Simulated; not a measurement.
## Geometry relaxation of Zr₉O₁₆ (charge +3) (part 3 of 3)

Continued. System: Zr₉O₁₆ (defect cell, 25 atoms in the cell, total charge +3). Method: DFT PBE, scalar-relativistic, plane waves, PAW, spin-polarised; cutoff 420 eV, 2×2×2 k-mesh, Gaussian smearing of 0.01 eV, collinear spins. The structure derives from a Materials Project entry. It belongs to a series of runs on one base structure; here: Zr interstitial, charge +3, atoms relaxed at the host's cell.

### Trajectory as extended XYZ, continued
```
25
Lattice="-5.1158 5.1158 0.0000 -5.1158 0.0000 5.1158 0.0000 5.1158 5.1158" Properties=species:S:1:pos:R:3:forces:R:3 step=3 energy=-46817.06579
Zr  -10.4272    7.6818    7.6632   -0.0047  -0.0407  -0.0140
Zr   -7.6691    4.9464    7.6598    0.0254   0.2501   0.0198
Zr   -7.6660    7.6785    4.9100    0.0175   0.0182   0.1605
Zr  -10.2154    5.1151    5.1011   -0.0770   0.0489   0.0406
Zr   -5.1067    5.1165    5.1043    0.0061   0.0224   0.0011
Zr   -7.6597    2.5567    5.2999   -0.0105  -0.0115  -0.0738
Zr   -7.6625    5.2943    2.5471    0.0335  -0.2022  -0.0264
Zr   -4.9028    2.5584    2.5443   -0.0180  -0.0027   0.0123
O    -8.8232    6.3936    6.3153    0.0442  -0.0352  -0.0668
O    -6.4543    3.8618    6.3269    0.0473   0.0723  -0.0585
O    -6.4548    6.3782    3.8830    0.0891  -0.0341   0.0552
O    -8.8224    8.9662    9.0102    0.0144   0.0037   0.0821
O    -3.7601    3.8628    3.8806   -0.0772   0.0336   0.0564
O    -6.5079    6.3930    9.0123    0.0071  -0.0149   0.0359
O    -6.5112    8.9678    6.3127   -0.0108  -0.0172  -0.0448
O    -3.7556    6.3747    6.3283   -0.1194  -0.0247  -0.0707
O    -6.3002    3.8045    3.7194    0.0374  -0.0141  -0.0061
O    -3.8890    1.2924    3.7690   -0.0516  -0.0476   0.0532
O    -3.8908    3.8303    1.3247   -0.0313   0.0441  -0.0911
O    -6.3028    6.4379    6.4889    0.0610   0.0067   0.0207
O    -1.2077    1.2939    1.3253    0.0697  -0.0525  -0.0426
O    -3.9155    3.8037    6.4891   -0.0243  -0.0139   0.0190
O    -3.9086    6.4364    3.7202   -0.0902   0.0252   0.0005
O    -1.2106    3.8362    3.7679    0.0598   0.0104   0.0500
Zr   -7.6647    7.6799    7.6675    0.0028  -0.0247  -0.1125
25
Lattice="-5.1158 5.1158 0.0000 -5.1158 0.0000 5.1158 0.0000 5.1158 5.1158" Properties=species:S:1:pos:R:3:forces:R:3 step=4 energy=-46817.09090
Zr  -10.4402    7.6753    7.6597    0.0409   0.0383  -0.0025
Zr   -7.6655    4.9630    7.6603   -0.0122   0.0489   0.0087
Zr   -7.6585    7.6741    4.9074   -0.0228   0.0261  -0.0171
Zr  -10.2291    5.1194    5.1050    0.0538  -0.0286  -0.0075
Zr   -5.1036    5.1151    5.1031   -0.0003   0.0035   0.0001
Zr   -7.6702    2.5595    5.3050   -0.0200   0.0499  -0.0863
Zr   -7.6620    5.2737    2.5504   -0.0375  -0.0430   0.0016
Zr   -4.8867    2.5553    2.5502   -0.0175   0.0424   0.0218
O    -8.7914    6.3866    6.2860    0.0630   0.0532   0.0103
O    -6.4718    3.8784    6.2984    0.0975   0.0345  -0.0245
O    -6.4665    6.3653    3.9051    0.1144  -0.0810   0.0231
O    -8.7869    8.9725    9.0474    0.0975  -0.0724  -0.0482
O    -3.7397    3.8730    3.9079   -0.1095   0.0734   0.0298
O    -6.5373    6.3878    9.0397   -0.0754   0.0502  -0.0101
O    -6.5459    8.9758    6.2765   -0.0706  -0.0541   0.0235
O    -3.7459    6.3643    6.3071   -0.0928  -0.0768  -0.0300
O    -6.2697    3.8034    3.6805   -0.0186  -0.1075  -0.0716
O    -3.9074    1.2837    3.7579    0.0170  -0.0716   0.0795
O    -3.9144    3.8395    1.3424    0.0180   0.0500  -0.0790
O    -6.2741    6.4465    6.5173   -0.0312   0.0681   0.0821
O    -1.1912    1.2885    1.3391   -0.0067  -0.1037  -0.1057
O    -3.9429    3.8015    6.5245    0.0168  -0.1017   0.0803
O    -3.9390    6.4435    3.6914    0.0390   0.0672  -0.0812
O    -1.1846    3.8379    3.7489   -0.0313   0.0965   0.1079
Zr   -7.6642    7.6777    7.6597   -0.0116   0.0385   0.0948
25
Lattice="-5.1158 5.1158 0.0000 -5.1158 0.0000 5.1158 0.0000 5.1158 5.1158" Properties=species:S:1:pos:R:3:forces:R:3 step=5 energy=-46817.09180
Zr  -10.4528    7.6714    7.6560    0.1901   0.0917   0.0314
Zr   -7.6641    4.9818    7.6619   -0.0205  -0.2780  -0.0125
Zr   -7.6548    7.6731    4.9047   -0.0352   0.0094  -0.0192
Zr  -10.2342    5.1205    5.1070    0.1218  -0.0667  -0.0439
Zr   -5.1030    5.1149    5.1031   -0.0167  -0.0039   0.0028
Zr   -7.6755    2.5603    5.3084   -0.0223   0.0861  -0.1682
Zr   -7.6620    5.2549    2.5501   -0.0703   0.2327   0.0414
Zr   -4.8733    2.5550    2.5548   -0.1576   0.0545   0.0103
O    -8.7721    6.3844    6.2721    0.0375   0.0425   0.0553
O    -6.4744    3.8939    6.2836    0.0059  -0.0819   0.0468
O    -6.4637    6.3508    3.9171   -0.0206   0.0063  -0.0487
O    -8.7660    8.9739    9.0629    0.1019  -0.0467  -0.0971
O    -3.7381    3.8871    3.9234    0.0131  -0.0156  -0.0372
O    -6.5539    6.3892    9.0521   -0.0845   0.0111  -0.0297
O    -6.5659    8.9768    6.2612   -0.0670  -0.0054   0.0460
O    -3.7501    6.3515    6.2947    0.0628  -0.0051   0.0449
O    -6.2572    3.7944    3.6602   -0.0419  -0.0678  -0.0618
O    -3.9147    1.2728    3.7593    0.0872   0.0342  -0.0119
O    -3.9245    3.8499    1.3433    0.0680  -0.0559   0.0455
O    -6.2614    6.4585    6.5350   -0.0844   0.0240   0.0553
O    -1.1837    1.2769    1.3370   -0.0872   0.0054  -0.0173
O    -3.9550    3.7907    6.5430    0.0385  -0.0598   0.0648
O    -3.9518    6.4554    3.6751    0.1034   0.0145  -0.0791
O    -1.1724    3.8460    3.7481   -0.1072   0.0075   0.0043
Zr   -7.6641    7.6770    7.6568   -0.0147   0.0672   0.1774
25
Lattice="-5.1158 5.1158 0.0000 -5.1158 0.0000 5.1158 0.0000 5.1158 5.1158" Properties=species:S:1:pos:R:3:forces:R:3 step=6 energy=-46817.10054
Zr  -10.4421    7.6749    7.6574   -0.0841   0.0274   0.0008
Zr   -7.6654    4.9711    7.6619   -0.0004  -0.1012  -0.0098
Zr   -7.6579    7.6752    4.9096   -0.0119  -0.0008  -0.0841
Zr  -10.2279    5.1182    5.1055    0.0460  -0.0111  -0.0081
Zr   -5.1047    5.1159    5.1038   -0.0121   0.0126   0.0091
Zr   -7.6722    2.5606    5.3006   -0.0027   0.0232   0.0449
Zr   -7.6630    5.2673    2.5489   -0.0246   0.1070   0.0006
Zr   -4.8852    2.5574    2.5532    0.0767   0.0144  -0.0005
O    -8.7810    6.3856    6.2825    0.0077   0.0172   0.0214
O    -6.4664    3.8845    6.2935   -0.0024  -0.0166   0.0008
O    -6.4583    6.3583    3.9092   -0.0203  -0.0184   0.0062
O    -8.7761    8.9720    9.0486    0.0254  -0.0116  -0.0346
O    -3.7474    3.8813    3.9144    0.0149   0.0096   0.0016
O    -6.5457    6.3892    9.0420   -0.0292  -0.0048  -0.0059
O    -6.5555    8.9744    6.2750   -0.0116  -0.0012   0.0153
O    -3.7552    6.3582    6.3013    0.0468  -0.0257  -0.0036
O    -6.2691    3.7942    3.6733   -0.0065  -0.0396  -0.0323
O    -3.9079    1.2791    3.7641   -0.0026   0.0263  -0.0438
O    -3.9153    3.8436    1.3362   -0.0112  -0.0328   0.0519
O    -6.2729    6.4543    6.5276   -0.0236   0.0175   0.0266
O    -1.1893    1.2815    1.3310    0.0018   0.0162   0.0341
O    -3.9437    3.7916    6.5321   -0.0012  -0.0348   0.0397
O    -3.9400    6.4522    3.6830    0.0311   0.0180  -0.0455
O    -1.1825    3.8428    3.7561   -0.0091  -0.0085  -0.0338
Zr   -7.6644    7.6781    7.6606    0.0033   0.0181   0.0489
25
Lattice="-5.1158 5.1158 0.0000 -5.1158 0.0000 5.1158 0.0000 5.1158 5.1158" Properties=species:S:1:pos:R:3:forces:R:3 step=7 energy=-46817.10101
Zr  -10.4422    7.6747    7.6570   -0.1154   0.0259   0.0021
Zr   -7.6656    4.9704    7.6613   -0.0026  -0.1023  -0.0074
Zr   -7.6573    7.6755    4.9110   -0.0119  -0.0027  -0.0842
Zr  -10.2280    5.1177    5.1054    0.0488  -0.0088  -0.0068
Zr   -5.1045    5.1150    5.1040   -0.0114   0.0177   0.0073
Zr   -7.6727    2.5603    5.2990   -0.0058   0.0218   0.0445
Zr   -7.6626    5.2686    2.5491   -0.0257   0.1050   0.0006
Zr   -4.8855    2.5565    2.5541    0.1099   0.0148  -0.0036
O    -8.7845    6.3807    6.2823   -0.0024   0.0160   0.0172
O    -6.4634    3.8875    6.2926    0.0008  -0.0181  -0.0112
O    -6.4542    6.3552    3.9104   -0.0194  -0.0154   0.0120
O    -8.7790    8.9773    9.0494    0.0136  -0.0087  -0.0335
O    -3.7506    3.8846    3.9150    0.0144   0.0067   0.0166
O    -6.5415    6.3844    9.0420   -0.0229  -0.0044  -0.0014
O    -6.5529    8.9797    6.2741   -0.0017   0.0033   0.0139
O    -3.7589    6.3549    6.3005    0.0454  -0.0259  -0.0122
O    -6.2738    3.7897    3.6734    0.0077  -0.0423  -0.0261
O    -3.9017    1.2838    3.7630   -0.0262   0.0234  -0.0369
O    -3.9110    3.8384    1.3378   -0.0262  -0.0265   0.0438
O    -6.2782    6.4591    6.5278   -0.0055   0.0192   0.0151
O    -1.1946    1.2860    1.3320    0.0212   0.0157   0.0297
O    -3.9397    3.7872    6.5317   -0.0130  -0.0396   0.0360
O    -3.9347    6.4571    3.6831    0.0162   0.0209  -0.0354
O    -1.1869    3.8384    3.7547    0.0050  -0.0088  -0.0310
Zr   -7.6648    7.6786    7.6605    0.0070   0.0130   0.0510
25
Lattice="-5.1158 5.1158 0.0000 -5.1158 0.0000 5.1158 0.0000 5.1158 5.1158" Properties=species:S:1:pos:R:3:forces:R:3 step=8 energy=-46817.10162
Zr  -10.4452    7.6749    7.6562   -0.0425  -0.0235  -0.0293
Zr   -7.6655    4.9631    7.6600    0.0087   0.0516   0.0167
Zr   -7.6558    7.6746    4.9118    0.0056   0.0066   0.0560
Zr  -10.2277    5.1168    5.1054   -0.0030   0.0201   0.0158
Zr   -5.1040    5.1140    5.1046   -0.0072   0.0270   0.0030
Zr   -7.6766    2.5626    5.2971    0.0427  -0.0492  -0.0609
Zr   -7.6639    5.2760    2.5510    0.0232  -0.0244  -0.0531
Zr   -4.8821    2.5557    2.5570   -0.0127   0.0013  -0.0122
O    -8.7803    6.3698    6.2736   -0.0245  -0.0389  -0.0136
O    -6.4632    3.8919    6.2820    0.0257   0.0827  -0.0094
O    -6.4532    6.3497    3.9189    0.0283  -0.1024   0.0224
O    -8.7704    8.9887    9.0600   -0.0411   0.0683  -0.0054
O    -3.7492    3.8897    3.9257   -0.0333   0.0901   0.0048
O    -6.5460    6.3723    9.0500    0.0023  -0.0384   0.0231
O    -6.5604    8.9928    6.2628    0.0277   0.0443  -0.0027
O    -3.7593    6.3488    6.2919   -0.0088  -0.0939  -0.0107
O    -6.2721    3.7786    3.6599    0.0161   0.0221   0.0359
O    -3.8980    1.2954    3.7553   -0.0114  -0.0968   0.0553
O    -3.9107    3.8266    1.3487    0.0064   0.0882  -0.0633
O    -6.2795    6.4699    6.5387    0.0269  -0.0268  -0.0426
O    -1.1976    1.2982    1.3402   -0.0082  -0.0962  -0.0517
O    -3.9409    3.7771    6.5453   -0.0299   0.0194  -0.0227
O    -3.9336    6.4685    3.6714   -0.0119  -0.0312   0.0282
O    -1.1880    3.8267    3.7441   -0.0213   0.1096   0.0708
Zr   -7.6654    7.6790    7.6597    0.0423  -0.0096   0.0458
25
Lattice="-5.1158 5.1158 0.0000 -5.1158 0.0000 5.1158 0.0000 5.1158 5.1158" Properties=species:S:1:pos:R:3:forces:R:3 step=9 energy=-46817.11184
Zr  -10.4598    7.6780    7.6622    0.0448   0.0000  -0.0014
Zr   -7.6649    4.9563    7.6623   -0.0004  -0.0601   0.0015
Zr   -7.6641    7.6777    4.9342    0.0006   0.0005  -0.0437
Zr  -10.2229    5.1199    5.1047    0.0019   0.0003   0.0002
Zr   -5.1066    5.1198    5.1046    0.0000   0.0009  -0.0005
Zr   -7.6652    2.5622    5.2750    0.0002   0.0002   0.0427
Zr   -7.6644    5.2839    2.5467    0.0010   0.0609  -0.0007
Zr   -4.8695    2.5616    2.5476   -0.0448  -0.0005  -0.0016
O    -8.7748    6.3213    6.2909    0.0113   0.0052   0.0095
O    -6.4580    3.9222    6.2941   -0.0038   0.0089  -0.0052
O    -6.4572    6.3185    3.9143   -0.0040  -0.0114   0.0081
O    -8.7744    9.0347    9.0345    0.0102  -0.0059  -0.0110
O    -3.7555    3.9215    3.9149    0.0029   0.0136   0.0060
O    -6.5538    6.3220    9.0339   -0.0131   0.0041  -0.0109
O    -6.5553    9.0352    6.2901   -0.0114  -0.0055   0.0112
O    -3.7559    6.3182    6.2946    0.0044  -0.0107  -0.0061
O    -6.2771    3.7270    3.6933   -0.0030  -0.0036   0.0054
O    -3.8966    1.3256    3.7709    0.0099  -0.0220   0.0274
O    -3.8977    3.7982    1.3231    0.0118   0.0230  -0.0279
O    -6.2773    6.5143    6.5150   -0.0031   0.0017  -0.0060
O    -1.2005    1.3262    1.3223   -0.0115  -0.0229  -0.0251
O    -3.9366    3.7263    6.5152    0.0040  -0.0016  -0.0036
O    -3.9358    6.5138    3.6941    0.0026   0.0027   0.0048
O    -1.2002    3.7986    3.7704   -0.0116   0.0231   0.0258
Zr   -7.6647    7.6782    7.6624    0.0012  -0.0011   0.0015
25
Lattice="-5.1158 5.1158 0.0000 -5.1158 0.0000 5.1158 0.0000 5.1158 5.1158" Properties=species:S:1:pos:R:3:forces:R:3 step=10 energy=-46817.11270
Zr  -10.4566    7.6781    7.6624   -0.0254   0.0006   0.0009
Zr   -7.6647    4.9510    7.6624    0.0006   0.0124  -0.0003
Zr   -7.6646    7.6782    4.9345   -0.0007  -0.0013   0.0071
Zr  -10.2226    5.1202    5.1046    0.0008  -0.0001  -0.0006
Zr   -5.1066    5.1202    5.1045   -0.0004  -0.0003  -0.0001
Zr   -7.6646    2.5624    5.2746    0.0000  -0.0007  -0.0083
Zr   -7.6646    5.2893    2.5467   -0.0004  -0.0126   0.0004
Zr   -4.8726    2.5620    2.5465    0.0265   0.0007   0.0010
O    -8.7695    6.3170    6.2982    0.0025   0.0097   0.0117
O    -6.4614    3.9254    6.2974    0.0093  -0.0099   0.0122
O    -6.4614    6.3150    3.9118    0.0098   0.0104  -0.0125
O    -8.7695    9.0389    9.0267    0.0021  -0.0091  -0.0111
O    -3.7521    3.9253    3.9116   -0.0094  -0.0098  -0.0116
O    -6.5598    6.3170    9.0268   -0.0027   0.0102  -0.0122
O    -6.5598    9.0391    6.2981   -0.0024  -0.0100   0.0119
O    -3.7519    6.3150    6.2974   -0.0102   0.0095   0.0124
O    -6.2727    3.7210    3.7014   -0.0045  -0.0077  -0.0056
O    -3.9017    1.3278    3.7784   -0.0085   0.0110  -0.0106
O    -3.9016    3.7965    1.3149   -0.0094  -0.0101   0.0099
O    -6.2726    6.5193    6.5075   -0.0044   0.0075   0.0063
O    -1.1959    1.3278    1.3149    0.0090   0.0110   0.0096
O    -3.9407    3.7209    6.5075    0.0045  -0.0072   0.0059
O    -3.9408    6.5193    3.7015    0.0046   0.0068  -0.0061
O    -1.1960    3.7966    3.7783    0.0096  -0.0106  -0.0097
Zr   -7.6646    7.6780    7.6625   -0.0008  -0.0004  -0.0006
25
Lattice="-5.1158 5.1158 0.0000 -5.1158 0.0000 5.1158 0.0000 5.1158 5.1158" Properties=species:S:1:pos:R:3:forces:R:3 step=11 energy=-46817.11285
Zr  -10.4572    7.6781    7.6625   -0.0080   0.0001   0.0001
Zr   -7.6647    4.9510    7.6625    0.0000  -0.0015   0.0006
Zr   -7.6647    7.6780    4.9354    0.0007   0.0009  -0.0035
Zr  -10.2226    5.1202    5.1045    0.0007  -0.0005  -0.0001
Zr   -5.1069    5.1201    5.1045    0.0008   0.0001   0.0001
Zr   -7.6647    2.5622    5.2737    0.0003  -0.0002   0.0035
Zr   -7.6646    5.2892    2.5465    0.0000   0.0020   0.0001
Zr   -4.8721    2.5622    2.5467    0.0058   0.0000  -0.0003
O    -8.7704    6.3166    6.3004    0.0005   0.0008   0.0008
O    -6.4605    3.9249    6.2994    0.0009  -0.0004   0.0006
O    -6.4604    6.3154    3.9097    0.0009   0.0003  -0.0008
O    -8.7705    9.0394    9.0245    0.0009  -0.0006  -0.0011
O    -3.7530    3.9251    3.9099    0.0001  -0.0023  -0.0025
O    -6.5585    6.3170    9.0242   -0.0021  -0.0015   0.0014
O    -6.5585    9.0392    6.3006   -0.0028   0.0011  -0.0005
O    -3.7530    6.3151    6.2991    0.0002   0.0024   0.0021
O    -6.2737    3.7198    3.7034   -0.0010   0.0014   0.0017
O    -3.9015    1.3290    3.7793    0.0020  -0.0018   0.0018
O    -3.9016    3.7955    1.3139    0.0025   0.0013  -0.0014
O    -6.2737    6.5205    6.5057   -0.0003  -0.0016  -0.0026
O    -1.1960    1.3289    1.3137   -0.0025  -0.0012  -0.0011
O    -3.9397    3.7198    6.5057    0.0008  -0.0003  -0.0006
O    -3.9396    6.5205    3.7034   -0.0004  -0.0002   0.0010
O    -1.1960    3.7956    3.7795   -0.0025   0.0012   0.0008
Zr   -7.6647    7.6780    7.6624    0.0022   0.0005   0.0001
```

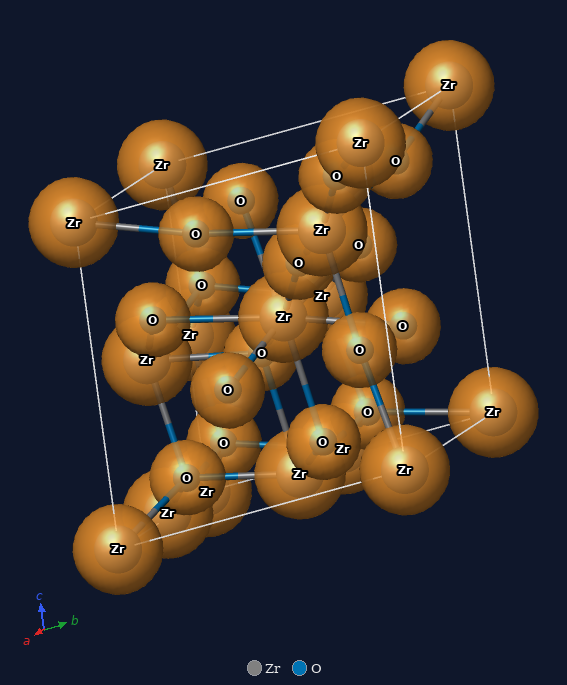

Isosurface of the valence pseudo-density at 1.5 e/Å³ (orange), seen slightly off an axis. Sticks mark near contacts. The outline is the calculation cell. At this value the density breaks into separate islands; it holds about 60 % of the electrons treated as valence (semicore included). It is pinched off along the Zr–O (2.00 Å), Zr–Zr (2.73 Å), Zr–O (2.09 Å) and Zr–O (2.15 Å) contacts. On the grid the lowest density along these lines, outside the cores, is 0.85 e/Å³ (Zr–O, 2.00 Å), 0.25 e/Å³ (Zr–Zr, 2.73 Å), 0.67 e/Å³ (Zr–O, 2.09 Å) and 0.58 e/Å³ (Zr–O, 2.15 Å). The plotted fields are those of the smooth pseudo-waves, so they aren't physical inside the PAW spheres.

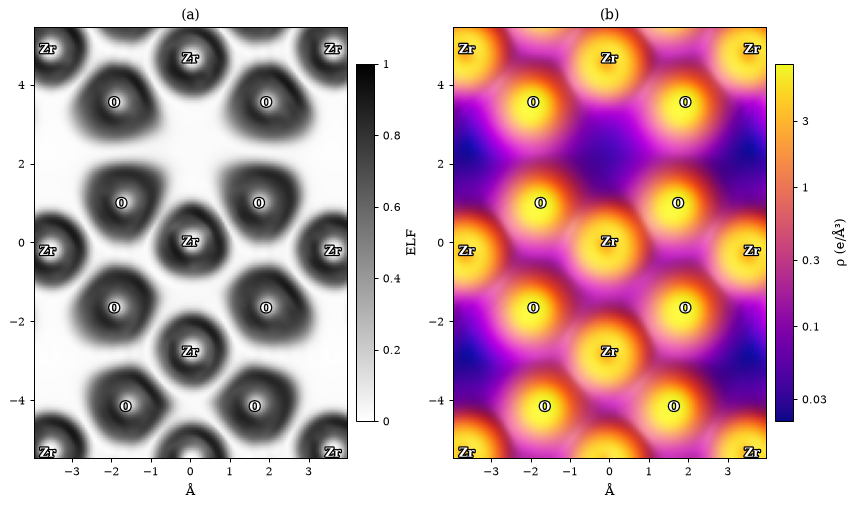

(a) ELF; (b) valence pseudo-density on the (11̄0) plane of the calculation cell. Atoms in the plane: Zr and O. Zr–O (2.00 Å): ρ is about 0.87 e/Å³ halfway; the ELF peaks at about 0.85 in the valence shell of O, 0.6 Å from its nucleus, and drops to about 0.25 between the two atoms. Zr–O (2.17 Å): ρ is about 0.56 e/Å³ halfway; the ELF peaks at about 0.85 in the valence shell of O, 0.6 Å from its nucleus, and drops to about 0.20 between the two atoms. Zr–O (2.23 Å): ρ at the midpoint is about 0.48 e/Å³; the ELF peaks at about 0.85 in the valence shell of O, 0.6 Å from its nucleus, and drops to about 0.15 between the two atoms. Zr–O (2.30 Å): the density is about 0.4 e/Å³ at the midpoint; the ELF peaks at about 0.85 in the valence shell of O, 0.7 Å from its nucleus, and drops to about 0.15 between the two atoms. Zr–Zr (2.79 Å): ρ is about 0.18 e/Å³ halfway; the ELF is about 0.05 at the midpoint. Away from the nuclei the density in this plane falls to 0.02 e/Å³ at its lowest. The strong features right at Zr lie inside the PAW spheres (semicore, d or f shells) and say nothing about bonding.

### Summary

```csv
quantity,value
outcome,converged
electrons treated,201
free energy,−46817.1128 eV
Fermi energy,15.005 eV
gap on the k-point mesh,0.18 eV
net moment of the cell,0.00 μB
integrated absolute moment,0.00 μB
final volume,267.78 Å³
largest force (length of the vector) at the end,0.008 eV/Å
wall time,3.3 min (CPU time 13 min)
peak memory,1.3 GiB
```

### Remarks

The program warns: starting moments were lost or changed. The cell is charged and computed with a neutralising background, so its energy and pressure depend on the cell and aren't those of a real crystal. The mesh needn't hold the band edges, so the true gap of this method can differ. The k-point mesh may be coarse for a cell of this size, so the results may not be converged.

Hardware used: 4 threads of Arm Neoverse V1. The machine was shared, and the program was a development build.
